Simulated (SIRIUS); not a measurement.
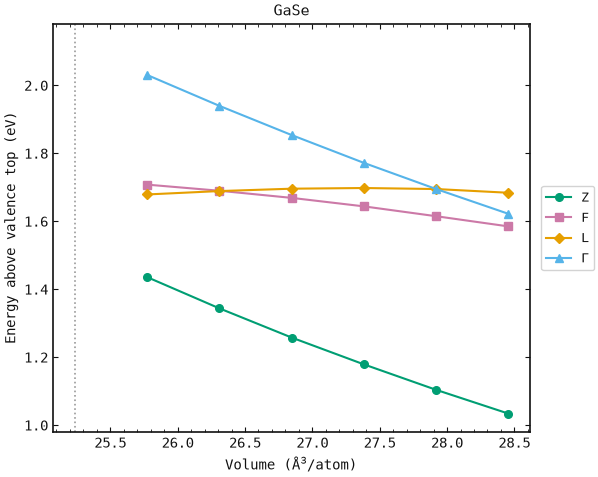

Lowest conduction level at each named k point, counted from the valence-band top at Z. In reduced coordinates of the cell that was run, Z is (0.5, 0.5, 0.5), F is (0.5, 0.5, 0) and L is (0.5, 0, 0). One run is left out (dotted line).

System: GaSe, space group R3m, 4 atoms in the primitive cell. The cell is scaled at fixed shape and fractional positions. At 26.85 Å³/atom, a = 3.774 Å, c = 26.114 Å (hexagonal axes). Computed with SIRIUS: PBEsol, all-electron FP-LAPW, no spin polarisation, no spin-orbit coupling, 8×8×8 k mesh.

| volume | Z (eV) | F (eV) | L (eV) | Γ (eV) |
| --- | --- | --- | --- | --- |
| 25.77 Å³/atom | 1.44 | 1.71 | 1.68 | 2.03 |
| 26.31 Å³/atom | 1.34 | 1.69 | 1.69 | 1.94 |
| 26.85 Å³/atom | 1.26 | 1.67 | 1.70 | 1.85 |
| 27.38 Å³/atom | 1.18 | 1.64 | 1.70 | 1.77 |
| 27.92 Å³/atom | 1.10 | 1.61 | 1.69 | 1.69 |
| 28.46 Å³/atom | 1.03 | 1.59 | 1.68 | 1.62 |

What does the missing run, at 25.23 Å³/atom, give?

Fits through the other points against the logarithm of the volume give 1.51 eV at Z, 1.74 eV at F, 1.69 eV at L and 2.11 eV at Γ (straight lines). The run itself gives 1.53, 1.72, 1.67 and 2.13 eV, within 0.02 eV of the estimates.

Spin-orbit coupling is left out, which matters for Se. LDA, GGA and most meta-GGA functionals understate gaps. Most measured crystals of this composition in the Crystallography Open Database have another space group (No. 187).

Wall-clock times with 4 atoms in the input: PBEsol equation of state (6 runs), 6.2 to 8 min each; PBEsol single point, 8.5 min. They ran on 2 threads of Arm Neoverse V2. Each time covers all that its run computed. The hosts were shared with other jobs, which can slow a run.
